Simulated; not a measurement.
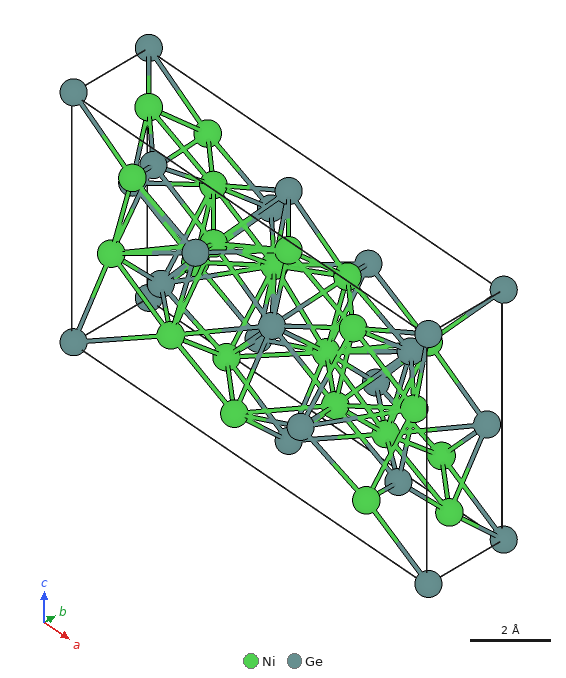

Drawn in the ball-and-stick manner and seen slightly off an axis. The frame is the conventional unit cell; atoms at its boundary are shown with their periodic copies.

The lattice constants are a = 10.89 Å, b = 6.72 Å, c = 6.37 Å, α = 90.00°, β = 121.57°, γ = 90.00°.

The composition is Ni5Ge3.

Q: To which lattice type does it belong?

A: Base-centred monoclinic.

Q: Does the bonding give isolated units, chains, sheets or a framework?

A: The bonds build a three-dimensional framework.

The structure comes from a structure listed in the Materials Project. Earlier steps of the study, as a rule a relaxation of our own, may have changed the cell and positions, so they can lie some per cent off the listed ones. It was set up as input for a calculation with the program.

The r2SCAN cell relaxation behind this was stopped at its time limit after 37 min of wall time on 4 threads of Intel Xeon at 2.5 GHz (Skylake/Cascade Lake). Shared host; development build.
